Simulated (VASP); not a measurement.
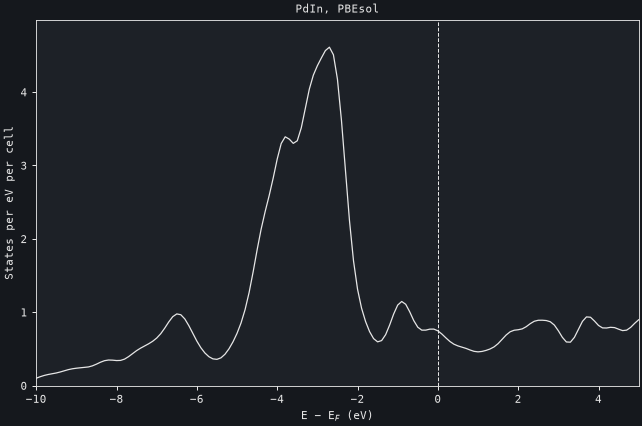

Density of states. Energies are counted from the Fermi level. The DOS curve is built from the levels of the k mesh with Gaussians 0.55 eV wide, which also blur the band edges; ripples of that width can come from the mesh.

System: CsCl-type PdIn, space group Pm-3m, 2 atoms in the cell.

```xyz
2
Lattice="3.2484 0.0000 0.0000 0.0000 3.2484 0.0000 0.0000 0.0000 3.2484" Properties=species:S:1:pos:R:3 pbc="T T T"
In    0.0000    0.0000    0.0000
Pd    1.6242    1.6242    1.6242
```

VASP 6.6.1; PBEsol, VASP PAW PBE potentials, release 64 (In_d, Pd), no spin polarisation, no spin-orbit coupling, 12×12×12 k mesh, 520 eV cutoff, Methfessel-Paxton smearing of 0.1 eV.

> Metal or insulator, and how many states lie at the Fermi level?

It is a metal. The density of states at the Fermi level is about 0.73 per eV and cell (mean within 0.25 eV), or 0.36 per atom.

The PAW data sets were made with another functional. Spin-orbit coupling is left out, which matters for In. The cell comes from a database of computed structures, and whether it is the stable form of this composition wasn't checked. The cell was derived from a database entry in an earlier step, so it needn't be the measured one.

Timing: the PBEsol band structure behind this (2 atoms in its input) took 48 s of wall time on one MPI rank of Intel Xeon Platinum 8175M (Skylake/Cascade Lake). The command was `mpirun -np 1 vasp_std > vasp.out`. The host was shared with other jobs, which can slow a run.
